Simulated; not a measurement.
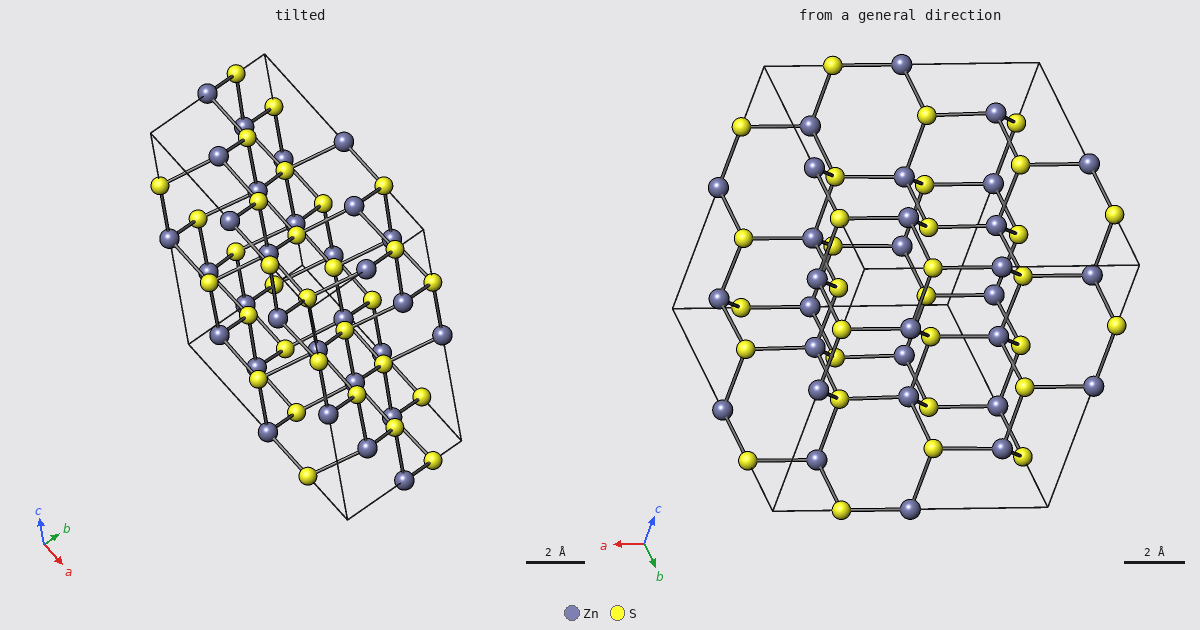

Ball-and-stick representation of a periodic structure, projected slightly off an axis and from a general direction. Lines trace the edges of the supercell. The host is ZnS, in a cell of 32 sites, and the cell is neutral.

### How does this supercell depart from the perfect host?

A zinc vacancy. Around the empty site lie four S at about 2.3 Å.

Method: DFT PBEsol, scalar-relativistic, plane waves, PAW; cutoff 420 eV, the zone sampled with 2×2×2 points, Gaussian smearing of 0.02 eV, collinear spins.

### Is the defect magnetic?

Yes, a net moment of 2.0 μB per cell in this solution, though bands are partly filled on the k-mesh, so it needn't be a moment of the defect.

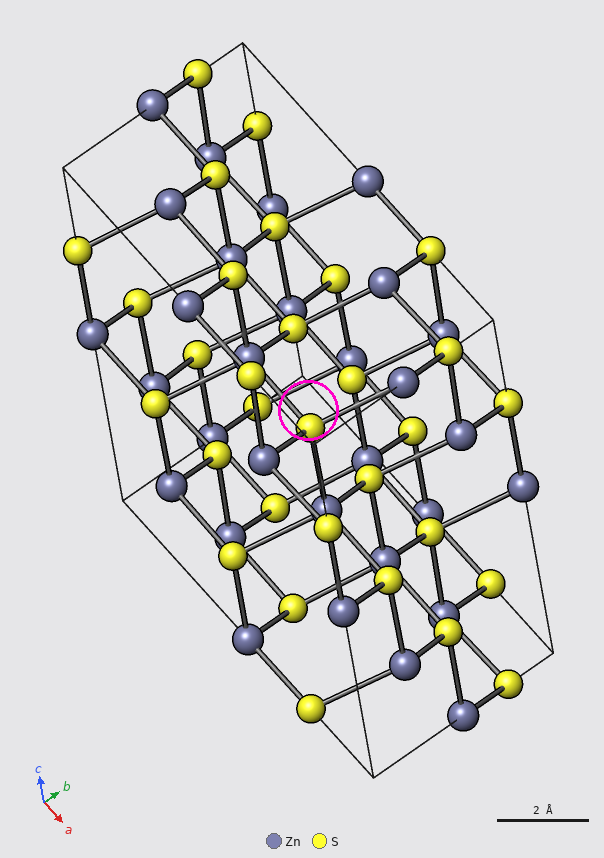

The same cell with a ring at the defect's site.

The atoms were relaxed in the host's cell with DFT PBEsol, scalar-relativistic, plane waves, PAW.

The PBEsol relaxation behind this (31 atoms in its input) took 99 s of wall time on 8 threads of Arm Neoverse V2, with a peak memory of 3.7 GiB. The machine was shared, and the program was a development build.
